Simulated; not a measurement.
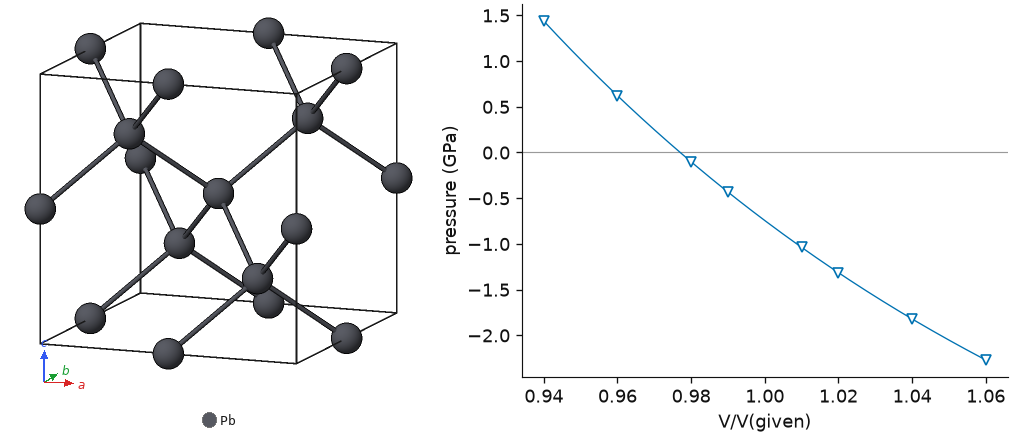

Caption: Pressure against V/V(given) for Pb, space group Fd-3m (No. 227). The conventional cell is drawn beside the plot.

V(given) is 40.67 Å³/atom.

The pressure falls from 1.437 GPa at V/V(given) 0.94 to −2.270 GPa at 1.06, and changes sign near 0.98. The volume at zero pressure from a fit of the pressures is 39.7 Å³/atom. The bulk modulus from that fit is 33.9 GPa.

Computed with an electronic-structure code: periodic Kohn-Sham DFT of a crystal at fixed atoms, scaled to the stated factor times the given cell; pressure positive in compression. Level: LDA, no spin-orbit coupling.

```csv
setting,value
method,frozen-core PAW
relativity,scalar
k mesh,8×8×8
occupations,Fermi–Dirac
smearing width,0.05 eV
wave cutoff,420 eV
PAW set,soft_2
```

The given structure:
```cif
data_structure
_symmetry_space_group_name_H-M 'P 1'
_symmetry_Int_Tables_number 1
_cell_length_a 4.8635
_cell_length_b 4.8635
_cell_length_c 4.8635
_cell_angle_alpha 60.000
_cell_angle_beta 60.000
_cell_angle_gamma 60.000
_cell_volume 81.34
loop_
_atom_site_label
_atom_site_type_symbol
_atom_site_fract_x
_atom_site_fract_y
_atom_site_fract_z
_atom_site_occupancy
Pb1 Pb 0.00000 0.00000 0.00000 1
Pb2 Pb 0.25000 0.25000 0.25000 1
```

Note: PAW files made with PBE; no spin-orbit coupling on heavy atoms.

Input of one of the runs behind the figure:
```
crystal:
  lattice:
    - [0.0, 3.4504253888, 3.4504253888]
    - [3.4504253888, 0.0, 3.4504253888]
    - [3.4504253888, 3.4504253888, 0.0]
  atoms:
    - { symbol: Pb, position: [0.0, 0.0, 0.0] }
    - { symbol: Pb, position: [0.25, 0.25, 0.25] }
kpoints:
  mp_grid: { grid: [8, 8, 8] }
scf:
  occupations: { method: fermi_dirac, width: 0.05 }
hamiltonian:
  xc: lda
  pseudopotentials: { kind: paw }
output:
  forces: true
  stress: true
  eigenvalues: true
  efg: { contact_densities: true }
  write_density: true
  write_potential: true
  elf: true
  volumetric_format: npy
```

Launched with:
```bash
dft run input.yaml --threads 1 --pin off --max-ram 3072MiB --backend cpu --events-out ev --progress --plain --runs-dir out
```

Timing: 8 timed runs behind this (inputs of 2 atoms) took 3.8 to 5.3 s of wall time each (median 4.7 s), on one thread of Arm Neoverse V1. The hosts were shared with other jobs. The program was a development build.
